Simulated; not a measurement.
```yaml
crystal:
  lattice:
    - [2.70368, 0.00000, 0.00000]
    - [0.00000, 2.70368, 0.00000]
    - [0.00000, 0.00000, 2.70368]
  atoms:
    - { symbol: As, position: [0.50000, 0.50000, 0.50000] }
```

Space group Pm-3m; a cell that goes back to a database of computed crystals (as listed there, or changed since), not necessarily the ambient phase; computed pressure about 2 GPa in this cell.

Method: Kohn-Sham DFT of a periodic cell, PBE, built-in PAW.

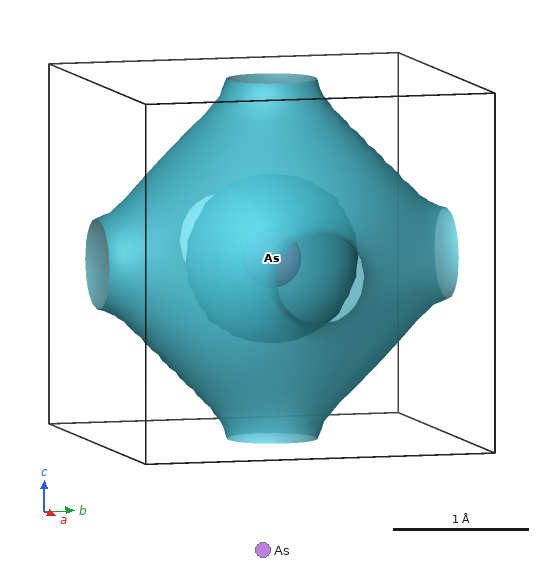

As. Isosurface of the electron localisation function at 0.55 (cyan), seen slightly off an axis. Core shells and regions of very low density are left out.

Core electrons are frozen (PAW), and the valence fields are smoothed inside the atomic spheres.

Q: Describe the localisation domains.

A: The surface consists of one network that runs through the whole crystal, counted in one cell of 1 atoms. Any copies at cell faces, edges or corners count once. There are no localised bonds or lone pairs at this value. Along the contacts the grid gives the following. As–As (2.70 Å): the ELF peaks at about 0.65 between the atoms.

Q: Does the calculation make it a metal, or give it a gap?

A: It is gapless in this calculation (a metal or semimetal).

The PBE band structure behind this took 0.86 s of wall time on 2 threads of Arm Neoverse V2, with a peak memory of 0.26 GiB. Launch command: `dft run input.yaml --threads 2 --pin off --max-ram 5632MiB --backend cpu --events-out ev --progress --plain --runs-dir out`. The host was shared with other jobs. The program was a development build.
